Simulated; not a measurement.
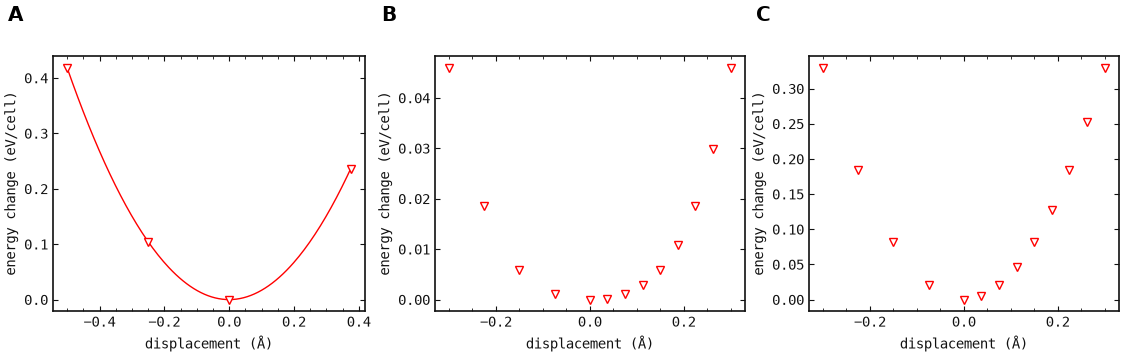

Each panel shows the energy change against displacement for one of these solids: AlIr, Pm-3m (No. 221), 13.4 Å³/atom, moved element Ir, direction [0.0, 0.0, 1.0]; SnSe, Fm-3m (No. 225), 26.3 Å³/atom, moved element Se, direction [0.0, 0.0, -1.0]; ZnAu, Pm-3m (No. 221), 15.6 Å³/atom, moved element Zn, direction [-1.0, 0.0, 0.0].

Method: all atoms of one element of a crystal moved along a line, all else fixed, by plane-wave density functional theory with PAW datasets, free energies less that of the undisturbed cell, pressure positive in compression; scalar-relativistic. Level: PBEsol, no spin polarisation.

Match the panels to the solids.

Answer. A is ZnAu (energy change from 0.0000 eV/cell to 0.4186 eV/cell); B is SnSe (energy change from 0.0000 eV/cell to 0.0460 eV/cell); C is AlIr (energy change from 0.0000 eV/cell to 0.3298 eV/cell).

For AlIr, limits of the calculation: reference crystal is not relaxed.

For ZnAu, limits of the calculation: reference crystal is not relaxed.

Time and hardware: 22 of the runs behind this (PBEsol single point; inputs of 2 atoms) took 2.1 to 18 s of wall time each (median 9.8 s), on one thread of Arm Neoverse V2 (where recorded). Some hosts were shared with other jobs. The program was a development build.
